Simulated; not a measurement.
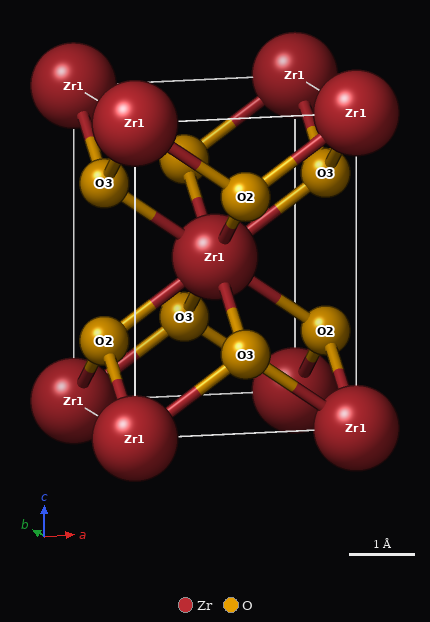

**Figure 1.** The structure (ball-and-stick view of the cell 2 times as large as that of the calculation, set on its symmetry axes, seen slightly off an axis; atoms are numbered from 1 in the order of the input). An atom can appear more than once, as a periodic image. Near neighbours in the periodic cell (some may lie outside the picture): Zr has 8 O at 2.17 Å; O has 4 Zr at 2.17 Å.

## ZrO$_{2}$: a failed or faulty run and its cure

System: ZrO$_{2}$ (I4/mmm, 3 atoms in the cell, total charge −4).
Method of the first run: DFT, PBE, plane waves, PAW, no spin polarisation.

The structure derives from an entry of the Crystallography Open Database. Some settings of this run were made unusual or wrong on purpose. Text and figures count atoms from 1; the logs count them from 0 in places.

The input, the first run:
```yaml
crystal:
  lattice:
    - [0.0, 2.5195297116, 2.4811612389]
    - [2.5195297116, 0.0, 2.4811612389]
    - [2.5195297116, 2.5195297116, 0.0]
  atoms:
    - { symbol: Zr, position: [0.0, 0.0, 0.0] }
    - { symbol: O, position: [0.25, 0.25, 0.25] }
    - { symbol: O, position: [0.75, 0.75, 0.75] }
basis:
  ecutwfc: 420
kpoints:
  mp_grid: { grid: [8, 8, 8] }
hamiltonian:
  xc: pbe
scf:
  occupations: { method: gaussian, width: 0.05 }
  max_iter: 50
output:
  forces: true
  eigenvalues: true
  stress: true
total_charge: -4
```

Command:
```bash
dft run input.yaml --threads 2 --pin off --max-ram 5120MiB --backend cpu --events-out ev --progress --plain --runs-dir out
```

Hardware: 2 threads of Arm Neoverse V2, 24 GiB of memory available, shared host.

Output, shortened to warnings, some set-up lines, iterations and results (the first run):
```
Basis set: ecut = 420 eV, 609 PW (Γ), exchange–correlation on 48×48×48 points (8 copies of the dense FFT grid, shifted against one another)
Symmetry: 16 space group operations
k-points: 59 of 512
Initial density: superposition of atomic densities (neutral atoms scaled as one to the charged cell's electrons: chi_scale 0, normalization atom), corrected by the library's trained network
[...]
SCF iter   1: F=—  HF=-5265.704375 eV  |F-HF|=—  |Δ(HF+E_count)|=         —  Δρ=3.96e-1  dr2=4.16e1  ethr=1.77e-3  ⟨swp⟩=5.0  Hψ=4627  notcnv=0
SCF iter   2: F=—  HF=-5257.379405 eV  |F-HF|=—  |Δ(HF+E_count)|=    8.32e0  Δρ=2.64e-1  dr2=1.14e1  ethr=1.77e-3  ⟨swp⟩=4.1  Hψ=4218  notcnv=0  defer=2
SCF iter   3: F=—  HF=-5253.440978 eV  |F-HF|=—  |Δ(HF+E_count)|=    3.94e0  Δρ=4.64e-2  dr2=4.93e-1  ethr=1.77e-3  ⟨swp⟩=3.1  Hψ=2903  notcnv=0
SCF iter   4: F=—  HF=-5253.356817 eV  |F-HF|=—  |Δ(HF+E_count)|=   8.42e-2  Δρ=1.18e-2  dr2=2.49e-2  ethr=1.76e-3  ⟨swp⟩=3.0  Hψ=2320  notcnv=0  defer=5
SCF iter   5: F=—  HF=-5253.356771 eV  |F-HF|=—  |Δ(HF+E_count)|=   4.58e-5  Δρ=2.91e-3  dr2=9.43e-4  ethr=8.90e-5  ⟨swp⟩=2.0  Hψ=1379  notcnv=0  defer=5
SCF iter   6: F=—  HF=-5253.357158 eV  |F-HF|=—  |Δ(HF+E_count)|=   3.87e-4  Δρ=3.23e-4  dr2=3.10e-5  ethr=3.37e-6  ⟨swp⟩=1.7  Hψ=1229  notcnv=0  defer=5
SCF iter   7: F=—  HF=-5253.357180 eV  |F-HF|=—  |Δ(HF+E_count)|=   2.21e-5  Δρ=8.39e-5  dr2=2.62e-6  ethr=1.11e-7  ⟨swp⟩=2.7  Hψ=1850  notcnv=0  defer=5
SCF iter   8: F=-5253.357179 eV  HF=-5253.357180 eV  |F-HF|=3.16e-8  |Δ(HF+E_count)|=   6.62e-7  Δρ=1.24e-5  dr2=4.37e-8  ethr=3.57e-10  ⟨swp⟩=3.4  Hψ=4693  notcnv=0
SCF 1 converged in 8 iterations: F = -5253.357179 eV  dr2 = 4.37e-8
SCF converged after 8 iterations
Free energy (F): -5253.357179 eV
Harris-Foulkes:  -5253.357180 eV  (|F-HF|=3.16e-8)
Internal energy: -5253.355460 eV  (E = F + TS)
E sigma→0 (E₀):  -5253.356320 eV
Entropy (-TS):   -0.001720 eV (-0.573 meV/atom)
Fermi energy:    18.662286 eV
--- Per-component energies (eV) ---
  E_band       = 33.877652
  E_kinetic    = 798.532165
  E_local      = -1128.615303  (includes V_loc(G=0)·N_el)
  E_nonlocal   = 195.422532
  E_hartree    = 390.087799
  E_xc         = -358.911762
  E_vxc        = -444.934741  (∫ρ·V_xc dr)
  E_paw        = -3283.231528  (= ΣΔE_a)
  E_vpaw       = -166.708691  (= ΣTr[D̂ρ^β])
  E_aug_tail   = 0.005400  (compensation charges beyond the density's cutoff)
  E_ewald      = -1866.644762
  E_smearing   = -0.001720  (= −TS)
  E_closure    = -0.000000  (closes the sum)
  E_deformation_potential = -90.648263  (in the stress; not in F)
  Σ components = -5253.357179   (vs F -5253.357179, Δ=0.00e0)
--- Forces (eV/Å), atoms counted from 1 ---
  atom   1  Zr    -0.00000000     0.00000000     0.00000000
  atom   2  O     -0.00000000    -0.00000000     0.00000000
  atom   3  O      0.00000000     0.00000000     0.00000000
  max |Σ_I F_I| component: 6.94e-18 eV/Å
--- Stress (GPa, compression-positive) ---
      -32.236410       0.000000       0.000000
        0.000000     -32.236410       0.000000
        0.000000       0.000000     -33.385203
  P = ⅓ Tr σ = -32.6193 GPa (-326.193 kbar)
```

Q: Diagnose this run and give a change of the input that cures it.

A: The input was spoiled on purpose: a charge that the system can't hold (`total_charge`). The cell cannot bind or give up so many electrons; the background charge dominates. The run converged all the same; its numbers are those of the faulty input and shouldn't be used. The cell is charged and computed with a neutralising background, so its energy and pressure depend on the cell and aren't those of a real crystal.

A run of the same system that converges differs from this input as follows (lines with − go, lines with + come):
```diff
-  max_iter: 50
-total_charge: -4
```

Output, shortened to warnings, some set-up lines, iterations and results (the second run):
```
Basis set: ecut = 420 eV, 609 PW (Γ), exchange–correlation on 48×48×48 points (8 copies of the dense FFT grid, shifted against one another)
Symmetry: 16 space group operations
k-points: 59 of 512
Initial density: superposition of atomic densities (neutral atoms: chi_scale 0, normalization atom), corrected by the library's trained network
[...]
SCF iter   1: F=—  HF=-5323.718165 eV  |F-HF|=—  |Δ(HF+E_count)|=         —  Δρ=2.26e-3  dr2=9.47e-4  ethr=1.77e-3  ⟨swp⟩=5.8  Hψ=4477  notcnv=0
SCF iter   2: F=—  HF=-5323.717985 eV  |F-HF|=—  |Δ(HF+E_count)|=   1.81e-4  Δρ=1.42e-3  dr2=4.21e-4  ethr=3.95e-6  ⟨swp⟩=2.0  Hψ=2154  notcnv=0
SCF iter   3: F=—  HF=-5323.717936 eV  |F-HF|=—  |Δ(HF+E_count)|=   4.83e-5  Δρ=6.40e-4  dr2=2.16e-5  ethr=1.75e-6  ⟨swp⟩=2.0  Hψ=1315  notcnv=0
SCF iter   4: F=—  HF=-5323.717932 eV  |F-HF|=—  |Δ(HF+E_count)|=   4.10e-6  Δρ=1.63e-4  dr2=1.65e-6  ethr=9.01e-8  ⟨swp⟩=2.0  Hψ=1593  notcnv=0
SCF iter   5: F=-5323.717939 eV  HF=-5323.717939 eV  |F-HF|=4.60e-8  |Δ(HF+E_count)|=   6.31e-6  Δρ=1.89e-5  dr2=4.13e-8  ethr=6.87e-9  ⟨swp⟩=2.0  Hψ=1651  notcnv=0
SCF iter   6: F=-5323.717939 eV  HF=-5323.717939 eV  |F-HF|=4.35e-10  |Δ(HF+E_count)|=   6.02e-8  Δρ=3.32e-6  dr2=1.86e-9  ethr=1.72e-10  ⟨swp⟩=2.0  Hψ=3454  notcnv=0
SCF 1 converged in 6 iterations: F = -5323.717939 eV  dr2 = 1.86e-9
SCF converged after 6 iterations
Free energy (F): -5323.717939 eV
Harris-Foulkes:  -5323.717939 eV  (|F-HF|=4.35e-10)
Internal energy: -5323.717939 eV  (E = F + TS)
E sigma→0 (E₀):  -5323.717939 eV
Fermi energy:    14.672243 eV
--- Per-component energies (eV) ---
  E_band       = -42.920678
  E_kinetic    = 692.390420
  E_local      = -1104.921849  (includes V_loc(G=0)·N_el)
  E_nonlocal   = 171.324199
  E_hartree    = 366.656419
  E_xc         = -313.247072
  E_vxc        = -384.593512  (∫ρ·V_xc dr)
  E_paw        = -3269.280308  (= ΣΔE_a)
  E_vpaw       = -150.436354  (= ΣTr[D̂ρ^β])
  E_aug_tail   = 0.005014  (compensation charges beyond the density's cutoff)
  E_ewald      = -1866.644762
  E_smearing   = -0.000000  (= −TS)
  E_closure    = 0.000000  (closes the sum)
  Σ components = -5323.717939   (vs F -5323.717939, Δ=0.00e0)
--- Forces (eV/Å), atoms counted from 1 ---
  atom   1  Zr    -0.00000000     0.00000000    -0.00000000
  atom   2  O      0.00000000     0.00000000     0.00000000
  atom   3  O      0.00000000     0.00000000     0.00000000
  max |Σ_I F_I| component: 1.58e-30 eV/Å
--- Stress (GPa, compression-positive) ---
       13.963432       0.000000       0.000000
        0.000000      13.963432       0.000000
        0.000000       0.000000      21.040733
  P = ⅓ Tr σ = 16.3225 GPa (163.225 kbar)
```

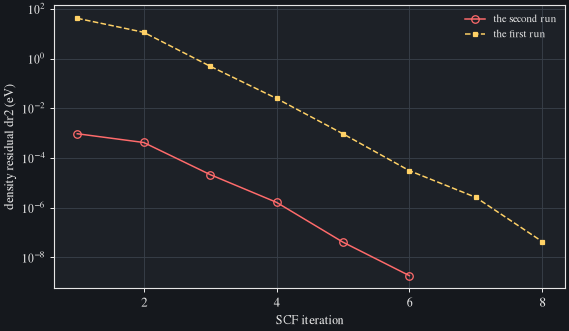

**Figure 2.** Convergence of the two runs: density residual dr2 against the SCF iteration. The second run takes 6 iterations in all, and the first run takes 8.

The two runs side by side:

| quantity | the first run | the second run |
| --- | --- | --- |
| outcome | converged | converged |
| free energy per atom (eV) | −1751.1191 | −1774.5726 |
| energy per atom, smearing taken to zero (eV) | −1751.1188 | −1774.5726 |
| gap on the mesh (eV) | 0.00 | 3.29 |
| pressure (GPa) | −32.62 | 16.32 |
| largest force (eV/Å) | 0.000 | 0.000 |
| SCF iterations | 8 | 6 |
| irreducible k-points | 59 | 59 |
| plane waves at Γ | 609 | 609 |
| wall time (shared host) | 1.2 s | 0.82 s |

The total energies belong to different systems, so their difference says nothing on which is more stable or more accurate. A gap of 3.29 eV opens on the mesh, where the first run has none. The pressure goes from −32.62 to 16.32 GPa. A charged cell is computed with a uniform neutralising background, so its energy and pressure depend on the cell and aren't those of a real crystal. The SCF takes 6 iterations against 8.

Notes on the second run: The cell is under a pressure of 16.3 GPa at this level, so it is not at its equilibrium volume.
